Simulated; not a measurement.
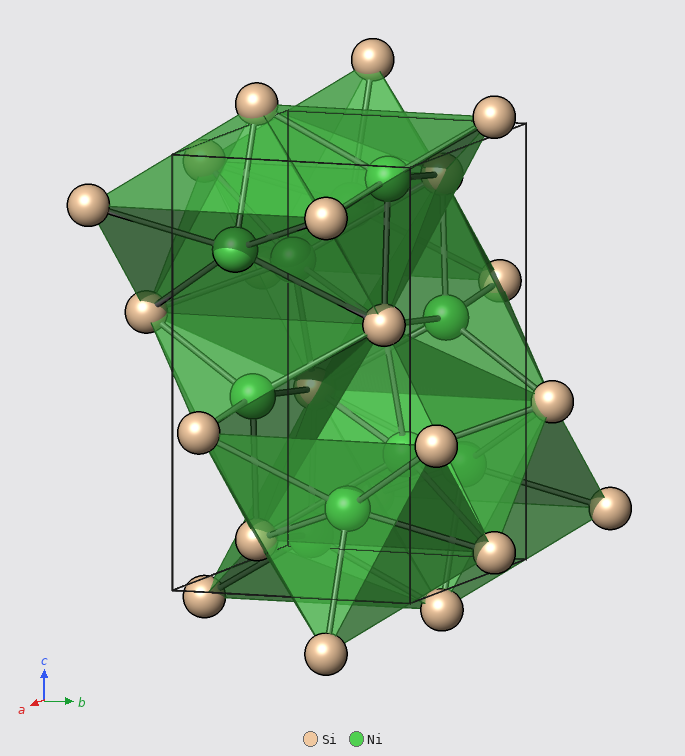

Drawn in the polyhedral manner and seen slightly off an axis. The conventional unit cell is drawn as a box. Some atoms of the next cells are drawn as well.

SiNi₂, space group Pnma (No. 62), a = 4.89 Å, b = 3.82 Å, c = 6.62 Å, α = 90.00°, β = 90.00°, γ = 90.00°.

Level of theory: DFT LDA, scalar-relativistic, plane waves, PAW. Settings were an energy cutoff of 420 eV, k-points about 0.19 Å⁻¹ apart, Gaussian smearing of 0.1 eV, no spin polarisation (a spin-restricted run, not always the ground state).

Is the electronic structure metallic or gapped?

Answer. No gap: in this calculation bands cross the Fermi level.

Under what pressure is the structure?

Answer. The computed pressure is 1.2 GPa (compressed: it would expand). The stress isn't hydrostatic: its largest component is 10.7 GPa in size.

The initial geometry was a structure based on an entry of the Materials Project. The cell was then strained or its atoms displaced on purpose. The program was used for an electronic-structure calculation on it.

Cost: the LDA single point behind this (12 atoms in its input) took 8.4 s of wall time on 8 threads of Intel Xeon Platinum 8259CL (Skylake/Cascade Lake), with a peak memory of 1.2 GiB. The host was shared with other jobs. The program was a development build.
